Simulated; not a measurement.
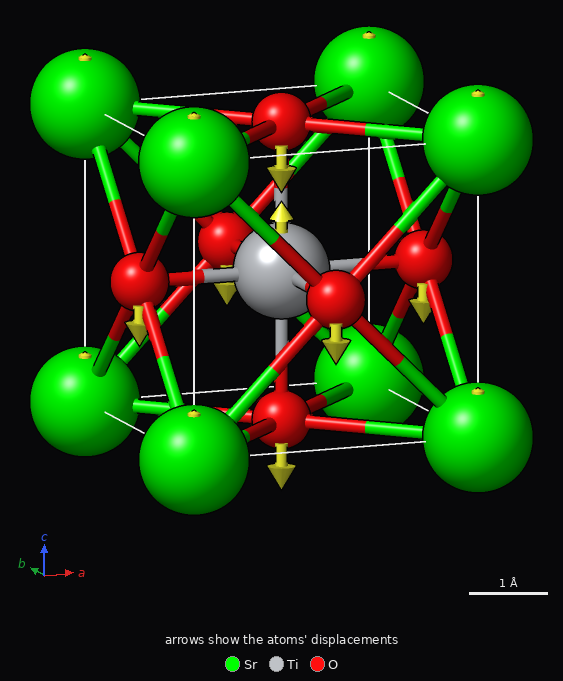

One vibrational mode of crystalline SrTiO3 at the zone centre. The yellow arrows give the relative displacements of the atoms. Style: ball-and-stick. Shown: the cell of the calculation, slightly off an axis.

All numbers below come from DFT PBE, scalar-relativistic, plane waves, PAW. Set-up: plane-wave cutoff 420 eV; k-point mesh 8 × 8 × 8; occupations fixed; no spin polarisation.

Frequencies are those without the non-analytic (LO–TO) term.

Give the symmetry, activity and frequency of this mode.

This is the T₁u mode (triply degenerate; one member of the set is drawn) at 140i cm⁻¹, the lowest optical level, infrared-active by symmetry. All motion is along c; it stretches short O–Ti bonds (1.97 Å); the kinetic energy is shared as O 64 %, Ti 33 %, Sr 3 %. The frequency is imaginary, so the structure is unstable against this distortion. Freezing in the drawn pattern lowers the space group from Pm-3m to P4mm (No. 99). Its infrared intensity is 230 (D/Å)²/amu for the set.

Timing: the PBE phonon run behind this took 9.7 min (wall time) on one thread of Intel Xeon at 2.7 GHz, with a peak memory of 1.3 GiB. Launch command: `dft run input.yaml --threads 1 --pin off --max-ram 2560MiB --backend cpu --events-out ev --progress --plain --runs-dir out`. The host was shared, so the time is rough. The program was a development build.
